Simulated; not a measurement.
Mo₂N (slab)

Input file:

```
crystal:
  lattice:
    - [4.2534411086, 0.0, 0.0]
    - [-2.1267205543, 4.5432126457, 0.0]
    - [0.0, 0.0, 25.4165585392]
  atoms:
    - { symbol: Mo, position: [0.4226858436, 0.8453716872, 0.2950832226] }
    - { symbol: Mo, position: [0.7274674466, 0.4549348932, 0.3320536144] }
    - { symbol: "N", position: [0.2191264121, 0.4382528243, 0.3336332366] }
    - { symbol: "N", position: [0.5239080152, 0.0478160304, 0.3706036285] }
    - { symbol: Mo, position: [0.0155669807, 0.0311339614, 0.3721832507] }
    - { symbol: Mo, position: [0.3203485838, 0.6406971675, 0.4091536425] }
    - { symbol: Mo, position: [0.6418122557, 0.2836245115, 0.44296479] }
    - { symbol: Mo, position: [0.9465938588, 0.8931877175, 0.4799351819] }
    - { symbol: "N", position: [0.4382528243, 0.8765056486, 0.4815148041] }
    - { symbol: "N", position: [0.7430344273, 0.4860688547, 0.5184851959] }
    - { symbol: Mo, position: [0.2346933929, 0.4693867857, 0.5200648181] }
    - { symbol: Mo, position: [0.5394749959, 0.0789499918, 0.55703521] }
    - { symbol: Mo, position: [0.8609386679, 0.7218773358, 0.5908463575] }
    - { symbol: Mo, position: [0.1657202709, 0.3314405418, 0.6278167493] }
    - { symbol: "N", position: [0.6573792364, 0.3147584729, 0.6293963715] }
    - { symbol: "N", position: [0.9621608395, 0.924321679, 0.6663667634] }
    - { symbol: Mo, position: [0.453819805, 0.90763961, 0.6679463856] }
    - { symbol: Mo, position: [0.7586014081, 0.5172028161, 0.7049167774] }
basis:
  ecutwfc: 420
kpoints:
  mp_grid: { grid: [9, 8, 1] }
hamiltonian:
  xc: pbe
scf:
  occupations: { method: gaussian, width: 0.1 }
output:
  forces: true
  eigenvalues: true
  write_density: true
  write_potential: true
  elf: true
  volumetric_format: npy
relax:
  adjacent_minimum: "off"
  f_tol: 0.02
  max_steps: 60
efield:
  axis: 3
  dipole_correction: true
  ramp_width: 0.04
```

Run with:

```sh
dft run input.yaml --threads 2 --pin off --max-ram 5120MiB --backend cpu --events-out ev --progress --plain --runs-dir out
```

The fields are those of the run's last geometry, not of the input's.

Computed without spin polarisation.

Method: DFT PBE, scalar-relativistic, plane waves, PAW.

In a PAW calculation such maps are meaningful between the atoms, not at the nuclei.

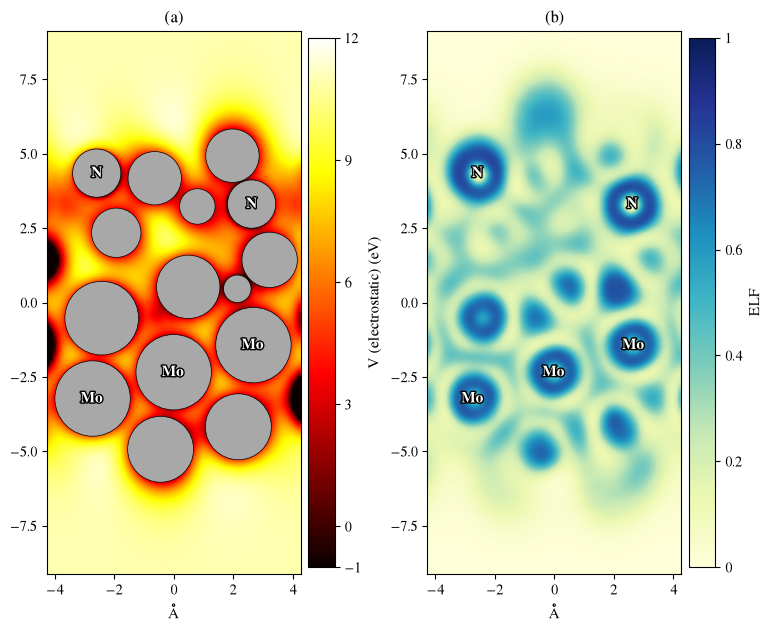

Figure 1. (a) electrostatic potential energy of an electron; (b) electron localisation function on the (110) plane of the calculation cell, a cut from vacuum to vacuum. Grey discs cover the atomic cores in the potential map.

Interpret the plot.

Answer.
- The plane passes through Mo and N nuclei.
- Atoms just off the plane (Mo, 0.3 Å away and N, 0.7 Å away) can leave unmarked features too.
- The features right at Mo lie inside the PAW spheres, where the map follows smoothed inner orbitals and isn't to be read closely.

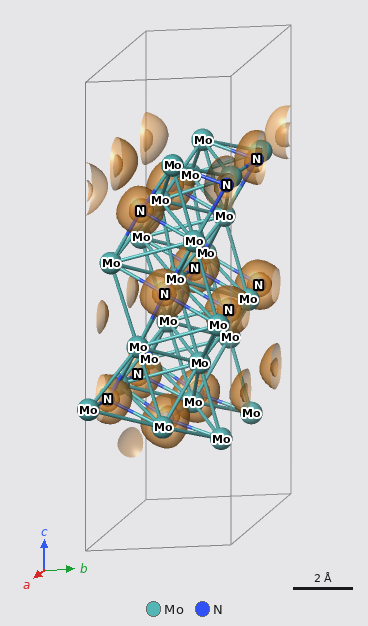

Figure 2. Isosurface of the ELF at 0.65 (orange), seen slightly off an axis. Only the valence region is drawn (cores and ρ < 0.01 e/Å³ removed). Sticks mark near contacts.

Identify the bonds, lone pairs and shells in this picture.

Answer. At this value the surface marks out six regions wrapped around N (the valence shell of each), counted in one cell of 18 atoms. Counts are for one cell; the picture repeats the cell along the surface. Profiles from the grid: Mo–N (1.97 Å): the ELF peaks at about 0.80 in the valence shell of N, 0.6 Å from its nucleus, and drops to about 0.25 between the two atoms. Mo–Mo (2.65 Å): the ELF is about 0.35 at the midpoint.

Does the calculation give a band gap?

Answer. It has no gap at the Fermi level in this calculation.

The PBE relaxation behind this (18 atoms in its input) took 30 min of wall time on 2 threads of Arm Neoverse V1, with a peak memory of 1.9 GiB. The host was shared, so the time is rough. The program was a development build.
